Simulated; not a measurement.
System: LuSi$_{2}$Ni$_{2}$.

Space group I4/mmm; spin-polarised.

```
Lu Si Ni
1.0
     3.90500    0.00000    0.00000
     0.00000    3.90500    0.00000
     0.00000    0.00000    9.49500
Lu Si Ni
2 4 4
Direct
  0.00000 0.00000 0.00000
  0.50000 0.50000 0.50000
  0.00000 0.00000 0.37500
  0.50000 0.50000 0.87500
  0.50000 0.50000 0.12500
  0.00000 0.00000 0.62500
  0.00000 0.50000 0.25000
  0.50000 0.00000 0.75000
  0.50000 0.00000 0.25000
  0.00000 0.50000 0.75000
```

Method: DFT PBE, scalar-relativistic, plane waves, PAW.

Q: What makes up the frontier states of this crystal?

A: The calculation finds no gap at the Fermi level.
The states at the Fermi level: Ni 3d (50 %), Lu 5d (25 %) and Si 3p (20 %) by Löwdin projection on a minimal orbital set; in space Ni about 60 %, Si about 25 % and Lu about 15 %.

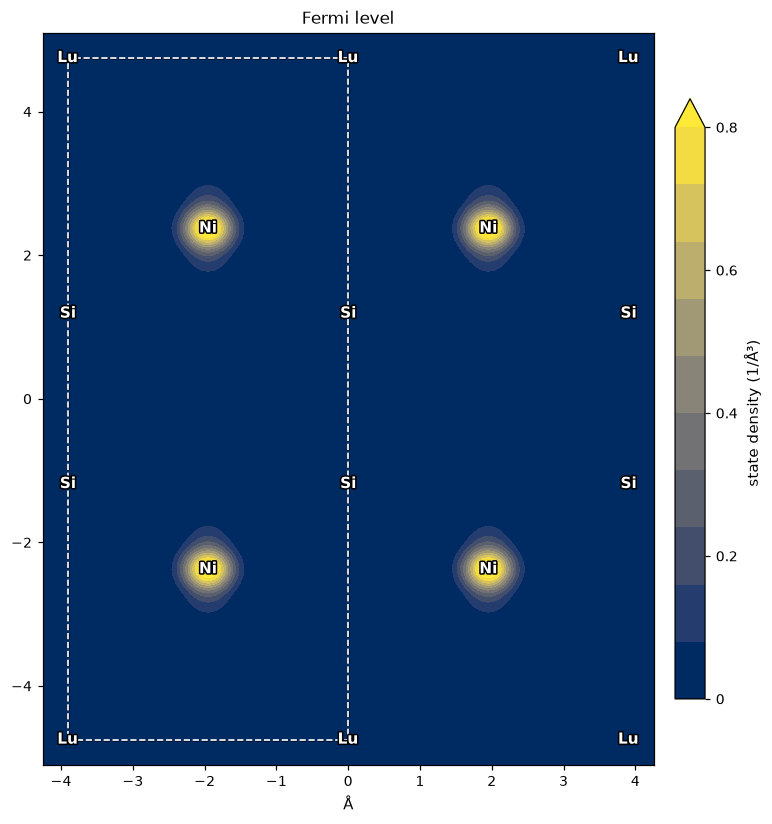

Computed densities of these states (window −0.25 to +0.25 eV about the Fermi level) on the (100) plane of the conventional cell.

In a PAW calculation such maps are meaningful between the atoms, not at the nuclei.

Of two timed runs behind this (inputs of 5 atoms), the shorter took 1.9 min of wall time and the longer 2.1 min, on 2 threads of Arm Neoverse N1. Launch command: `dft run input.yaml --threads 2 --pin off --max-ram 4096MiB --backend cpu --events-out ev --progress --plain --runs-dir out`. The hosts were shared, so the times are rough. The program was a development build.
